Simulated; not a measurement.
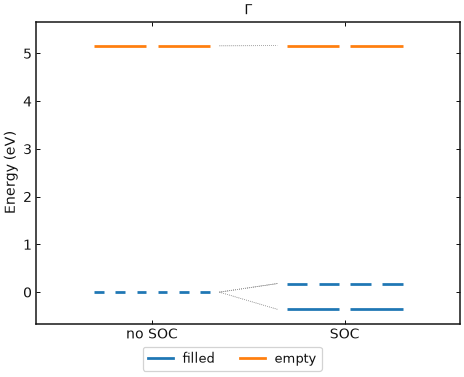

Levels at Γ, each bar one state with spin counted. Zero is the valence top without spin-orbit coupling, and the two sets are aligned on the mean of the six top valence states at Γ.

System: rocksalt LiBr, space group Fm-3m (No. 225), 2 atoms in the primitive cell; cubic a = 5.501 Å. Run without spin-orbit coupling: RPBE, all-electron LAPW, 8×8×8 k mesh, Gaussian smearing of 0.02 eV. Run with it: RPBE with D3(BJ) dispersion, all-electron LAPW, point nuclei, 6×6×6 k mesh in the self-consistent step, Gaussian smearing of 0.05 eV. Neither carries moments.

How does spin-orbit coupling split the valence top at Γ?

The threefold valence top at Γ (six states with spin) splits into a fourfold level on top and a twofold one 0.54 eV below it, the split-off level.

What happens to the direct gaps?

The vertical gap goes from 5.16 to 4.98 eV at Γ. A third of the splitting is 0.18 eV, which accounts for the change at Γ: the fourfold level rises by about that much.

LDA, GGA and most meta-GGA functionals understate gaps.

Cost: of two timed runs behind this (inputs of 2 atoms), the shorter took 2.9 s of wall time and the longer 39 s, on one thread of Arm Neoverse V1 or Intel Xeon Platinum 8559C (Emerald Rapids). For example: RPBE single point, 2.9 s. The hosts were shared with other jobs. The program was a development build.
